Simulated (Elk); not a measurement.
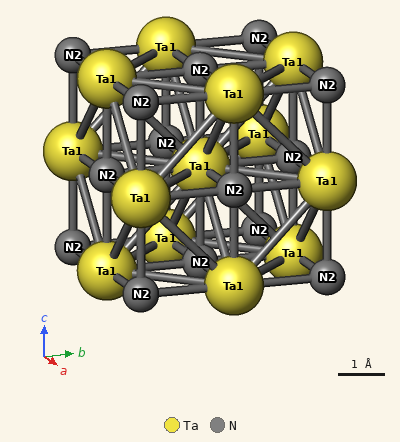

**Figure 1.** The structure as given in the input (ball-and-stick view of the cell 4 times as large as that of the calculation, set on its symmetry axes, seen slightly off an axis; atoms are numbered from 1 in the order of the input). Near neighbours in the crystal (not all of them lie inside the picture): Ta has 6 N at 2.18 Å and 12 Ta at 3.08 Å; N has 6 Ta at 2.18 Å.

# Run report: TaN, field-gradient calculation (part 1 of 2)

The run: field-gradient calculation of TaN (Fm-3m, 2 atoms in the cell). Method and program: DFT, PBE, all-electron APW+lo, Dirac cores, scalar-relativistic bands, no spin polarisation (Elk 11.2.3 (patched build)).

The structure derives from an entry of the Crystallography Open Database. The run did not end well. It belongs to a series of runs on one base structure; here: linear mixing, beta0 = 0.8.

The input (elk.in):
```
tasks
  0
  110
  115

xctype
  20

rgkmax
  8.0

gmaxvr
  16.0

lmaxapw
  10

lmaxo
  8

lmaxi
  3

nrmtscf
  2.0

nempty
  8

epspot
  1e-06

epsengy
  1e-05

maxscl
  60

hmaxvr
  6.0

swidth
  0.0005

mixtype
  0

beta0
  0.8

tforce
  .true.

sppath
  './'

avec
  0.00000000000 4.11771322556 4.11771322556
  4.11771322556 0.00000000000 4.11771322556
  4.11771322556 4.11771322556 0.00000000000

atoms
  2
  'Ta.in'
  1
  0.500000000000 0.500000000000 0.500000000000   0.000 0.000 0.000
  'N.in'
  1
  0.000000000000 0.000000000000 0.000000000000   0.000 0.000 0.000

ngridk
  11 11 11
```

Standard output:
```
┌─────────────────────────────────┐
│ Elk code version 11.2.3 started │
└─────────────────────────────────┘

┌──────────────────┐
│ Current task : 0 │
└──────────────────┘
Info(checkmt): changed muffin-tin radius of species 1 (Ta) from   2.8000 to   2.4760
Info(checkmt): changed muffin-tin radius of species 2 (N) from   1.8000 to   1.5917

Info(findsymcrys): atomic basis shift (lattice) :
  0.5000000000      0.5000000000      0.5000000000
See GEOMETRY.OUT for new atomic positions

Warning(linengy): could not find 1 linearisation energies in s.c. loop 4

Warning(linengy): could not find 1 linearisation energies in s.c. loop 5

Warning(linengy): could not find 3 linearisation energies in s.c. loop 6

Warning(linengy): could not find 2 linearisation energies in s.c. loop 7

Warning(linengy): could not find 3 linearisation energies in s.c. loop 8

Warning(linengy): could not find 2 linearisation energies in s.c. loop 9

Warning(linengy): could not find 3 linearisation energies in s.c. loop 10

Warning(linengy): could not find 3 linearisation energies in s.c. loop 11

Warning(linengy): could not find 3 linearisation energies in s.c. loop 12

Warning(linengy): could not find 3 linearisation energies in s.c. loop 13

Warning(linengy): could not find 2 linearisation energies in s.c. loop 14

Warning(linengy): could not find 3 linearisation energies in s.c. loop 15

Warning(linengy): could not find 2 linearisation energies in s.c. loop 16

Warning(linengy): could not find 3 linearisation energies in s.c. loop 17

Warning(linengy): could not find 1 linearisation energies in s.c. loop 18

Warning(linengy): could not find 2 linearisation energies in s.c. loop 19

Warning(linengy): could not find 3 linearisation energies in s.c. loop 20

Warning(linengy): could not find 2 linearisation energies in s.c. loop 21

Warning(linengy): could not find 3 linearisation energies in s.c. loop 22

Warning(linengy): could not find 2 linearisation energies in s.c. loop 23

Warning(linengy): could not find 3 linearisation energies in s.c. loop 24

Warning(linengy): could not find 2 linearisation energies in s.c. loop 25

Warning(linengy): could not find 3 linearisation energies in s.c. loop 26

Warning(linengy): could not find 3 linearisation energies in s.c. loop 27

Warning(linengy): could not find 3 linearisation energies in s.c. loop 28

Warning(linengy): could not find 3 linearisation energies in s.c. loop 29

Warning(linengy): could not find 2 linearisation energies in s.c. loop 30

Warning(linengy): could not find 3 linearisation energies in s.c. loop 31

Warning(linengy): could not find 1 linearisation energies in s.c. loop 32

Warning(linengy): could not find 2 linearisation energies in s.c. loop 33

Warning(linengy): could not find 3 linearisation energies in s.c. loop 34

Warning(linengy): could not find 2 linearisation energies in s.c. loop 35

Warning(linengy): could not find 3 linearisation energies in s.c. loop 36

Warning(linengy): could not find 2 linearisation energies in s.c. loop 37

Warning(linengy): could not find 3 linearisation energies in s.c. loop 38

Warning(linengy): could not find 2 linearisation energies in s.c. loop 39

Warning(linengy): could not find 3 linearisation energies in s.c. loop 40

Warning(linengy): could not find 3 linearisation energies in s.c. loop 41

Warning(linengy): could not find 3 linearisation energies in s.c. loop 42

Warning(linengy): could not find 3 linearisation energies in s.c. loop 43

Warning(linengy): could not find 2 linearisation energies in s.c. loop 44

Warning(linengy): could not find 3 linearisation energies in s.c. loop 45

Warning(linengy): could not find 2 linearisation energies in s.c. loop 46

Warning(linengy): could not find 3 linearisation energies in s.c. loop 47

Warning(linengy): could not find 1 linearisation energies in s.c. loop 48

Warning(linengy): could not find 2 linearisation energies in s.c. loop 49

Warning(linengy): could not find 3 linearisation energies in s.c. loop 50

Warning(linengy): could not find 2 linearisation energies in s.c. loop 51

Warning(linengy): could not find 3 linearisation energies in s.c. loop 52

Warning(linengy): could not find 2 linearisation energies in s.c. loop 53

Warning(linengy): could not find 3 linearisation energies in s.c. loop 54

Warning(linengy): could not find 2 linearisation energies in s.c. loop 55

Warning(linengy): could not find 3 linearisation energies in s.c. loop 56

Warning(linengy): could not find 3 linearisation energies in s.c. loop 57

Warning(linengy): could not find 3 linearisation energies in s.c. loop 58

Warning(linengy): could not find 3 linearisation energies in s.c. loop 59

Warning(gndstate): failed to reach self-consistency after 60 loops

Warning(linengy): could not find 2 linearisation energies in s.c. loop 60

Warning(wrtlin): forces by the species files' one radial function for each l
 from d on can be 45 meV/Angstrom off; nxlo 2 with lorbcnd mends it

Warning(wrtlin): the occupied levels lie far from the species files' linearisation
 energy, as in boxes, molecules and slabs, so that totals stand high :   0.8895339490
 autolinengy with lorbcnd and nxlo 2 mends most of it

Warning(gndstate): more electrons lie deep than the shells out of the core hold :   16.0000       8.00000
 a core state is in the basis a second time and filled: fewer local orbitals, or windows (occwin)

Warning(gndstate): forces can be off the total's slope: 2 to 8 per cent in diamond at rgkmax 7
 and under, 4e-4 Ha/bohr in iron by PBE: check them with a larger rgkmax

┌────────────────────┐
│ Current task : 110 │
└────────────────────┘

Warning(linengy): could not find 3 linearisation energies in s.c. loop 1

Warning(rhonorm): total charge density incorrect for s.c. loop 1
 Calculated :    86.31850115
 Required   :    80.00000000

Info(mossbauer):
 Mossbauer parameters written to MOSSBAUER.OUT

┌────────────────────┐
│ Current task : 115 │
└────────────────────┘

Info(writeefg): electric field gradient written to EFG.OUT

┌──────────────────┐
│ Elk code stopped │
└──────────────────┘
```

INFO.OUT (set-up, first and last loops):
```
┌─────────────────────────┐
│ Elk code version 11.2.3 │
└─────────────────────────┘

All units are atomic (Hartree, Bohr, etc.)

┌─────────────────────────────────────────────────┐
│ Ground-state run starting from atomic densities │
└─────────────────────────────────────────────────┘

Lattice vectors :
   0.000000000       4.117713226       4.117713226
   4.117713226       0.000000000       4.117713226
   4.117713226       4.117713226       0.000000000

Reciprocal lattice vectors :
 -0.7629459560      0.7629459560      0.7629459560
  0.7629459560     -0.7629459560      0.7629459560
  0.7629459560      0.7629459560     -0.7629459560

Unit cell volume      :    139.6362855
Brillouin zone volume :    1.776402262

Muffin-tin inner radius fraction :   0.1000000000E-01

Nuclei treated as point charges

Species : 1 (Ta)
 parameters loaded from : Ta.in
 name : tantalum
 nuclear charge    :   -73.00000000
 electronic charge :    73.00000000
 atomic mass :    329847.8435
 muffin-tin radius :    2.475999355
 number of radial points in muffin-tin :   1397
 inner part over the whole radius :   0.9896501136E-02
 number on inner part of muffin-tin    :   1015
 approximate nuclear radius :   0.1005189763E-03
 number of mesh points to nuclear radius :    560
 atomic positions (lattice), magnetic fields (Cartesian) :
  1 :   0.00000000  0.00000000  0.00000000    0.00000000  0.00000000  0.00000000

Species : 2 (N)
 parameters loaded from : N.in
 name : nitrogen
 nuclear charge    :   -7.000000000
 electronic charge :    7.000000000
 atomic mass :    25532.65216
 muffin-tin radius :    1.591713871
 number of radial points in muffin-tin :    597
 inner part over the whole radius :   0.9984769803E-02
 number on inner part of muffin-tin    :    417
 approximate nuclear radius :   0.4939692610E-04
 number of mesh points to nuclear radius :    191
 atomic positions (lattice), magnetic fields (Cartesian) :
  1 :   0.50000000  0.50000000  0.50000000    0.00000000  0.00000000  0.00000000

Total number of atoms per unit cell :    2
Total muffin-tin volume :    80.47497808
 ratio of muffin-tin to unit cell volume :   0.5763185249

Spin treatment :
 spin-unpolarised

Number of Bravais lattice symmetries :   48
Number of crystal symmetries         :   48
Crystal has inversion symmetry
Real symmetric eigensolver will be used

k-point grid :     11    11    11
k-point offset :    0.000000000       0.000000000       0.000000000
k-point set is reduced with full crystal symmetry group
Total number of k-points :       56

Muffin-tin radius times maximum |G+k| :    8.000000000
 using average radius
Maximum |G+k| for APW functions       :    3.933413963
Maximum (1/2)|G+k|²                   :    7.735872703
Maximum |G| for potential and density :    16.00000000
Constant for pseudocharge density :   10
 order of it for each species :   17  17
 order of it for pair densities of each species (exact exchange by exxq0 0: 19) :   17   7
Radial integration step length :    1

G-vector grid sizes :     30    30    30
Number of G-vectors :     9577

Maximum angular momentum used for
 APW functions            :   10
 outer part of muffin-tin :    8
 inner part of muffin-tin :    3

Total nuclear charge    :   -80.00000000
Total core charge       :    48.00000000
Total valence charge    :    32.00000000
Total excess charge     :    0.000000000
Total electronic charge :    80.00000000

Effective Wigner radius, rₛ :   0.7469185242

Number of empty states         :     16
Total number of valence states :     33
Total number of core states    :     48

Third-order local-orbitals added for an l without core states : T
Total number of local-orbitals :     42

Exchange-correlation functional :     20     0     0
 Perdew-Burke-Ernzerhof, Phys. Rev. Lett. 77, 3865 (1996)
 gradient requirement :    1
 generalised gradient approximation (GGA)

Smearing type :    3
 Fermi-Dirac
Smearing width :   0.5000000000E-03
Effective electronic temperature (K) :    157.8875124

Mixing type :    0
 Linear mixing

Kohn-Sham potential initialised from atomic data

┌──────────────────────────────┐
│ Self-consistent loop started │
└──────────────────────────────┘

┌─────────────────┐
│ Loop number : 1 │
└─────────────────┘

Energies :
 Fermi                       :     0.42376814562633
 sum of occupied eigenvalues :     -9583.3941296357
 electron kinetic            :      17595.897965743
 core electron kinetic       :      17002.841219927
 Coulomb                     :     -32948.428332517
 Coulomb potential           :     -26756.026852624
 nuclear-nuclear             :     -1564.6484966713
 electron-nuclear            :     -36043.882271614
 Hartree                     :      4660.1024357681
 Madelung                    :     -19570.414906205
 xc potential                :     -423.26524275423
 exchange                    :     -319.82637997749
 correlation                 :     -4.6779691514091
 electron entropic           :    -0.10305040630038E-04
 total energy                :     -15677.034726208

Density of states at Fermi energy :    13.62207367
 (states/Hartree/unit cell)

Estimated indirect band gap :   0.4435267182E-02
 from k-point 56 to k-point 40
Estimated direct band gap   :   0.1996818404E-01
 at k-point 50

Charges :
 core                        :    48.00000000
 valence                     :    32.00000000
 interstitial                :    2.876848411
 muffin-tins (core leakage)
  species : 1 (Ta)
   atom 1                    :    70.44718333     (  0.2021900116E-05)
  species : 2 (N)
   atom 1                    :    6.675968264     (  0.1366859421E-05)
 total in muffin-tins        :    77.12315159
 total calculated charge     :    79.99929864
 total charge                :    80.00000000
 error                       :   0.7013609852E-03

┌─────────────────┐
│ Loop number : 2 │
└─────────────────┘

Energies :
 Fermi                       :     0.56573434520081
 sum of occupied eigenvalues :     -9587.6831862317
 electron kinetic            :      17570.161453333
 core electron kinetic       :      16968.620162028
 Coulomb                     :     -32967.602945738
 Coulomb potential           :     -26722.009573831
 nuclear-nuclear             :     -1564.6484966713
 electron-nuclear            :     -36116.589913996
 Hartree                     :      4713.6354649289
 Madelung                    :     -19606.598158823
 xc potential                :     -435.83506573296
 exchange                    :     -320.38938436206
 correlation                 :     -4.7289760484538
 electron entropic           :    -0.55347645351883E-04
 total energy                :     -15722.559908164
```

The Elk run behind this (2 atoms in its input) lasted 2.8 min of wall time on one thread (processor not recorded).
